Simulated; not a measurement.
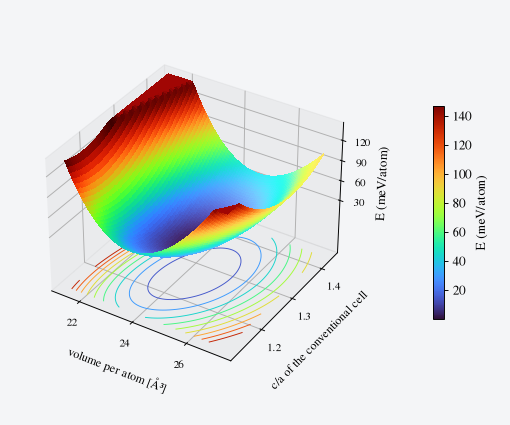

Energy landscape of Te₂Pt (P-3m1, No. 164; 3 atoms in the cell). 
- The energy is mapped over volume and the cell's shape.
- The first coordinate is: volume per atom; the second: c/a of the conventional cell.
- Nothing is relaxed (fractional coordinates fixed).
- Grid: 7 × 7 points.
- Points are written as (first, second).
- Energies are in meV/atom, from the lowest grid point.
- Computed with an electronic-structure code, DFT PBEsol, scalar-relativistic, plane waves, PAW. Settings: cutoff 420 eV, k-mesh 12×12×8 in the order of the run's cell vectors, gaussian smearing 0.15 eV, no spin polarisation.

The picture shows a relief with its contours projected below, the highest walls cut off. Between grid points the surface is interpolated. 

Summarise what can be read from the map.

Answer. The lowest grid point is at (24.26 Å³, 1.270). It is the only kind of minimum in the scanned range. The highest grid point, (21.35 Å³, 1.433), lies 256 meV/atom above the lowest. Round the minimum the valley is somewhat tilted: raising volume per atom shifts the best value of c/a of the conventional cell upwards (coupling k₁₂/√(k₁₁k₂₂) about −0.3).

Each point was launched as `dft run input.yaml --threads 1 --pin off --max-ram 2048MiB --backend cpu --events-out ev --progress --plain --runs-dir out`. Time for the 49 points that were run: 9.8 min on 1 thread of Arm Neoverse V2, with other jobs on the host.
